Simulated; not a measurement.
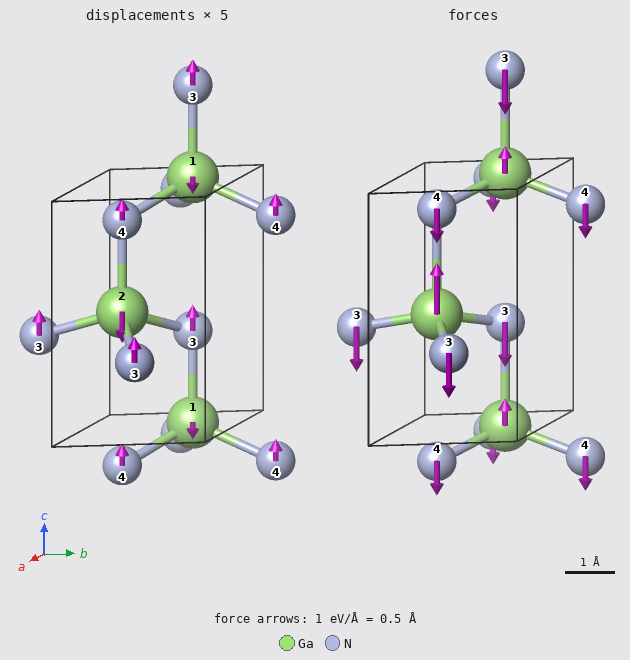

Left: a symmetric starting cell of GaN, with purple arrows for the displacements applied to it (without the part that the change of the cell carries along). Right: the displaced structure with the computed forces. Besides, the cell is strained by +2.8 % along c and −3.2 % across it (volume −3.6 %). The picture is a ball-and-stick view of the cell of the calculation, seen slightly off an axis.

The calculation used an electronic-structure code, DFT PBE, scalar-relativistic, plane waves, PAW. Settings: plane-wave cutoff 420 eV; k-point mesh 12 × 12 × 6; occupations gaussian; smearing width 0.02 eV; no spin polarisation.

### Describe the distortion and the response.

Atoms are displaced by up to 0.13 Å (root mean square over those that move 0.10 Å) relative to the cell: Ga2 0.13 Å along −c, N3 0.11 Å along +c. No relaxation follows. The starting cell wasn't computed here and needn't be at equilibrium, so the pressure needn't be due to the change alone. Near-neighbour distances before and after: Ga–N 1.944 → 1.828 to 2.214 Å. The space group (tolerance 0.01 Å) goes from P6_3mc (No. 186) to P3m1 (No. 156). The pressure is 24.0 GPa (not all of it need come from the change, since the unchanged cell can be under pressure at this level too). The principal stresses (compression positive) are −1.1 GPa along c and 36.5 GPa across it. The largest force is 2.2 eV/Å, on Ga2, along +c. The forces point straight back along the displacements (cosine −1.00).

Time and hardware: the PBE single point behind this (4 atoms in its input) took 21 s of wall time on one thread (processor not recorded). Command: `dft run input.yaml --threads 1 --pin off --max-ram 1331MiB --backend cpu --events-out ev --progress --plain --runs-dir out`. The program was a development build.
